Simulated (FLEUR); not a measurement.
## A series of single points on ScCd

System: ScCd (Pm-3m, 2 atoms in the cell).
Method: Kohn-Sham DFT of a periodic cell, PBE, all-electron, no spin polarisation (FLEUR MaX-R8.1 (later development tree)).

The 7 runs differ only in the geometry, by an even scaling of the cell at fixed fractional positions. The structure derives from a Materials Project entry.

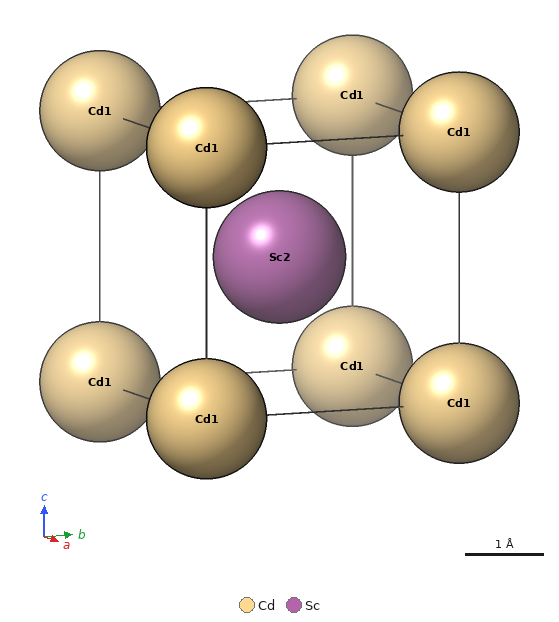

Figure 1. The structure of run 4 (spheres-only view of the cell of the calculation, seen slightly off an axis; atoms are numbered from 1 in the order of the input).

### Input of run 4
```
<?xml version="1.0" encoding="UTF-8" standalone="no"?>
<fleurInput fleurInputVersion="0.39">
   <comment>
      ScCd                                                                                                
   </comment>
   <calculationSetup>
      <cutoffs Kmax="4.12" Gmax="12.8" GmaxXC="12.8" numbands="0"/>
      <scfLoop itmax="60" minDistance="0.00001" maxIterBroyd="15" imix="Anderson" alpha="0.05" precondParam="0.0" spinf="2.0" sdNocoIR="T"/>
      <coreElectrons ctail="T" frcor="F" kcrel="0" coretail_lmax="0"/>
      <xcFunctional name="pbe" relativisticCorrections="F"/>
      <magnetism jspins="1"/>
      <soc l_soc="F" theta="0.0" phi="0.0" spav="F"/>
      <expertModes spex="0" secvar="F"/>
      <geometryOptimization l_f="T" forcealpha="1.0" forcemix="BFGS" epsdisp="0.0005" epsforce="0.0002"/>
      <ldaU l_linMix="F" mixParam="0.05" spinf="1.0"/>
   </calculationSetup>
   <cell>
      <bzIntegration valenceElectrons="31.0" mode="hist" fermiSmearingEnergy="0.00183747">
         <kPointListSelection listName="default-1"/>
         <!-- k-points included here -->
         <xi:include xmlns:xi="http://www.w3.org/2001/XInclude" href="kpts.xml"> </xi:include>
      </bzIntegration>
      <!-- symmetry operations included here -->
      <xi:include xmlns:xi="http://www.w3.org/2001/XInclude" href="sym.xml"> </xi:include>
      <bulkLattice scale="1.0">
         <bravaisMatrix>
            <row-1>    6.6636573104397856     0.0000000000000000     0.0000000000000000</row-1>
            <row-2>    0.0000000000000000     6.6636573104397856     0.0000000000000000</row-2>
            <row-3>    0.0000000000000000     0.0000000000000000     6.6636573104397856</row-3>
         </bravaisMatrix>
      </bulkLattice>
   </cell>
   <atomSpecies>
      <species name="Cadmium (Cd)" element="Cd" atomicNumber="48">
         <mtSphere radius="2.66" gridPoints="879" logIncrement="0.015"/>
         <atomicCutoffs lmax="11" lnonsphr="8"/>
         <electronConfig flipSpins="F">
            <coreConfig>(1s1/2) (2s1/2) (2p1/2) (2p3/2) (3s1/2) (3p1/2) (3p3/2) (3d3/2) (3d5/2)</coreConfig>
            <valenceConfig>(4s1/2) (4p1/2) (4p3/2) (5s1/2) (4d3/2) (4d5/2)</valenceConfig>
         </electronConfig>
         <energyParameters s="5" p="5" d="4" f="4"/>
         <lo type="SCLO" l="0" n="4" eDeriv="0"/>
         <lo type="SCLO" l="1" n="4" eDeriv="0"/>
         <lo type="SCLO" l="1" n="4" eDeriv="1"/>
         <lo type="SCLO" l="2" n="4" eDeriv="2"/>
         <lo type="SCLO" l="3" n="4" eDeriv="2"/>
      </species>
      <species name="Scandium (Sc)" element="Sc" atomicNumber="21">
         <mtSphere radius="2.38" gridPoints="813" logIncrement="0.015"/>
         <atomicCutoffs lmax="10" lnonsphr="8"/>
         <electronConfig flipSpins="F">
            <coreConfig>(1s1/2) (2s1/2) (2p1/2) (2p3/2)</coreConfig>
            <valenceConfig>(3s1/2) (3p1/2) (3p3/2) (4s1/2) (3d3/2) (3d5/2)</valenceConfig>
            <stateOccupation state="(3d3/2)" spinUp="0.200000" spinDown="0.200000"/>
            <stateOccupation state="(3d5/2)" spinUp="0.300000" spinDown="0.300000"/>
         </electronConfig>
         <energyParameters s="4" p="4" d="3" f="4"/>
         <lo type="SCLO" l="0" n="3" eDeriv="0"/>
         <lo type="SCLO" l="1" n="3" eDeriv="0"/>
         <lo type="SCLO" l="1" n="3" eDeriv="1"/>
         <lo type="SCLO" l="2" n="3" eDeriv="2"/>
         <lo type="SCLO" l="3" n="4" eDeriv="2"/>
      </species>
   </atomSpecies>
   <atomGroups>
      <atomGroup species="Cadmium (Cd)">
         <relPos label="                   1">.0000000000 .0000000000 .0000000000</relPos>
         <force calculate="T" relaxXYZ="TTT"/>
      </atomGroup>
      <atomGroup species="Scandium (Sc)">
         <relPos label="                   2">1.000/2.000 1.000/2.000 1.000/2.000</relPos>
         <force calculate="T" relaxXYZ="TTT"/>
      </atomGroup>
   </atomGroups>
   <output dos="F" band="F" slice="F">
      <checks vchk="F" cdinf="F"/>
      <bandDOS minEnergy="-.5*Htr" maxEnergy="0.5*Htr" sigma="0.015" storeEVData="T"/>
      <vacuumDOS vacdos="F" integ="F" star="F" nstars="0" locx1="0.0" locy1="0.0" locx2="0.0" locy2="0.0" nstm="0" tworkf="0.0"/>
      <unfoldingBand unfoldBand="F" supercellX="1" supercellY="1" supercellZ="1"/>
      <plotting iplot="0" polar="F">
         <plot TwoD="T" vec1="  1.0  0.0  0.0" vec2="  0.0  1.0  0.0" vec3="  0.0  0.0  1.0" zero="  0.0  0.0  0.0" file="plot"/>
      </plotting>
      <chargeDensitySlicing numkpt="0" minEigenval="0.0" maxEigenval="0.0" nnne="0" pallst="F"/>
      <specialOutput eonly="F"/>
      <moessbauerParams electricFieldGradient="T" isomerShift="T" coreHyperfine="T" valenceHyperfine="T"/>
      <magneticCircularDichroism mcd="F" energyLo="-10.0" energyUp="0.0"/>
   </output>
  <!-- We include the file relax.xml here to enable relaxations (see documentation) -->
  <xi:include xmlns:xi="http://www.w3.org/2001/XInclude" href="relax.xml"> <xi:fallback/> </xi:include>
</fleurInput>
```

Command:
```bash
inpgen -f crystal.txt -profile fastHighL; fleur_MPI
```

Lattice vectors (Å) and fractional positions of run 4:
```
   3.526256    0.000000    0.000000
   0.000000    3.526256    0.000000
   0.000000    0.000000    3.526256
Cd  0.000000  0.000000  0.000000
Sc  0.500000  0.500000  0.500000
```

Run 6 has the same physical settings and fractional positions; its lattice vectors (Å) are:
```
   3.572659    0.000000    0.000000
   0.000000    3.572659    0.000000
   0.000000    0.000000    3.572659
```

### Results, with one run withheld

```csv
run,volume per atom (Å³),"free energy per atom, from the lowest run given (meV)"
1,20.608,28.40
2,21.047,14.51
3,21.485,5.48
4,21.924,0.80
5,22.362,0.00
6,22.801,?
7,23.239,8.58
```

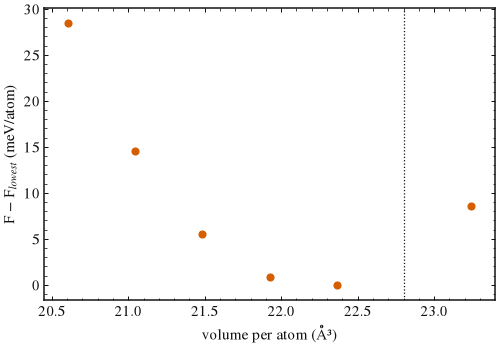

Figure 2. Free energy per atom of the runs given; the dotted line marks run 6.

Estimate the energy of run 6 from the others.

A cubic polynomial in V^(−2/3) (the Birch–Murnaghan form), fitted to the 6 runs given, misses them by at most 0.01 meV per atom. With x = V^(−2/3) − 0.12834 Å⁻², it reads F = 2.1619 + 2462.1 x + 6.5935e+05 x² + 1.1332e+06 x³ (meV per atom). At run 6 it gives 2.72 meV per atom, and the run itself gives 2.71. The fit has its minimum at 22.236 Å³ per atom, where V d²F/dV² gives 66.9 GPa: the bulk modulus at this level, since symmetry fixes the shape and the positions.

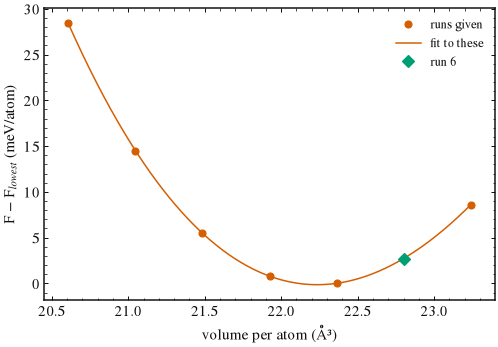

Figure 3. The fit and the withheld run.

### Output (run 6)
```
Welcome to FLEUR        (www.flapw.de)
      MaX-Release 8.1          (www.max-centre.eu)

 ========== k-point set info ==========
 Selected k-point list: default-1
 k-point list type: mesh
 8 x 8 x 8
 Number of k points: 35

 ------------Calculation Setup---------------------------
 Number of MPI-tasks      :            1
 Number of PE/node        :            1
 Number of OMP-threads    :            1
 Most efficient MPI parallelization for:
           1           5           7          35
 Additional eigenvalue parallelization possible
 Number of basis functions:          447
 Approximate size of matrices (H+S) per k-point:         0.003 GB
 --------------------------------------------------------

 Iteration:     1   Distance:       6.00619689 me/bohr^3

 Iteration:     2   Distance:       5.26792824 me/bohr^3

 Iteration:     3   Distance:       2.60336660 me/bohr^3

 Iteration:     4   Distance:       1.38019855 me/bohr^3

 Iteration:     5   Distance:       0.91814673 me/bohr^3

 Iteration:     6   Distance:       0.46418050 me/bohr^3

 Iteration:     7   Distance:       0.40782109 me/bohr^3

 Iteration:     8   Distance:       0.09664172 me/bohr^3

 Iteration:     9   Distance:       0.02952871 me/bohr^3

 Iteration:    10   Distance:       0.00883051 me/bohr^3

 Iteration:    11   Distance:       0.00100591 me/bohr^3

 Iteration:    12   Distance:       0.00121379 me/bohr^3

 Iteration:    13   Distance:       0.00010084 me/bohr^3

 Iteration:    14   Distance:       0.00003599 me/bohr^3

 Iteration:    15   Distance:       0.00000683 me/bohr^3

 ********************************************************************
 Run finished successfully
 Stop message:
   all done
 ********************************************************************
```

Wall-clock times with 2 atoms in the input: PBE equation of state (6 runs), 36 to 44 s each; PBE single point, 66 s. They ran on one thread of Arm Neoverse V1. Each time covers all that its run computed. The hosts were shared with other jobs, which can slow a run.
